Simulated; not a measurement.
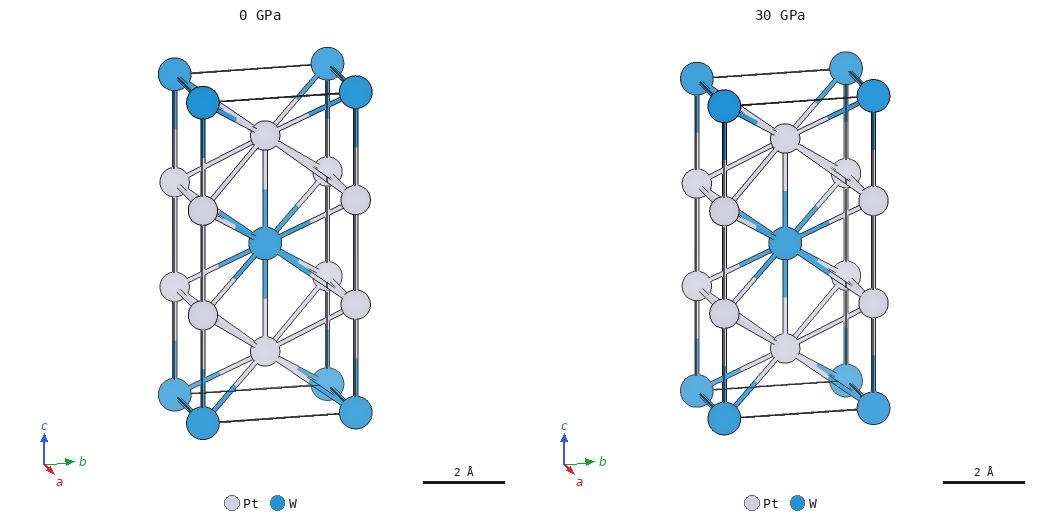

Pt2W, space group Immm (No. 71), relaxed (cell and atoms) under a series of hydrostatic pressures; the conventional cell is drawn at the lowest and the highest, to one scale (sticks follow a distance rule). The start was a structure listed in the Materials Project. It needn't be the stable form of this composition.

Alike in all runs: unnamed code; functional PBEsol; potentials built-in PAW; cutoff 420 eV; k mesh 12 × 12 × 12 on the run's cell of 3 atoms; occupations fermi-dirac, width 0.05 eV; no spin polarisation; no spin-orbit coupling.

```tsv
pressure (GPa)	volume (Å³/atom)	a (Å)	b (Å)	c (Å)
0.0	14.968	2.765	3.930	8.265
2.0	14.877	2.759	3.922	8.248
5.0	14.746	2.751	3.912	8.223
10.0	?	?	?	?
20.0	14.177	2.713	3.864	8.115
30.0	13.859	2.691	3.836	8.055
```

What equation of state do the given rows imply, and what volume does it predict for the missing row?

The fit gives V0 = 14.97 Å³/atom, B0 = 323 GPa and B0′ = 4.9, which puts the volume at 10.0 GPa at 14.54 Å³/atom. The run gave volume 14.542 Å³/atom; a 2.737 Å; b 3.895 Å; c 8.185 Å.

Which axis yields most up to 30 GPa?

The axes shrink nearly alike: a −2.7 %, b −2.4 %, c −2.5 %, against −7.4 % in volume.

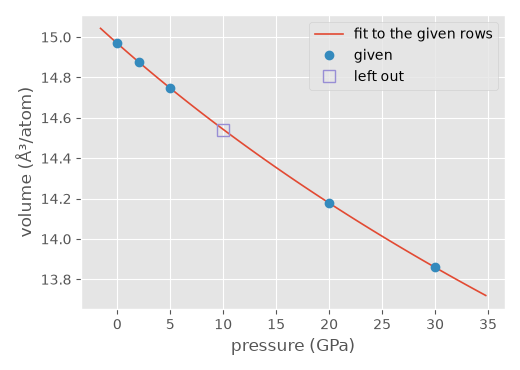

Volume against pressure, with the fit. The structure was kept in its own symmetry, so a change to another phase within this range wouldn't be seen.

Caveat: the plane-wave basis is chosen anew once the cell has moved, so the energies of steps on either side of that aren't comparable; spin-orbit coupling is left out, which matters for Pt and W, if less for volumes and forces than for levels.

Time and hardware: 6 timed runs behind this (PBEsol cell relaxation; inputs of 3 atoms) took 64 to 79 s of wall time each (median 65 s), on 2 threads of Arm Neoverse V1. Launch command: `dft run input.yaml --threads 2 --pin off --max-ram 5632MiB --backend cpu --events-out ev --progress --plain --runs-dir out`. The hosts were shared, so the times are rough. The program was a development build.
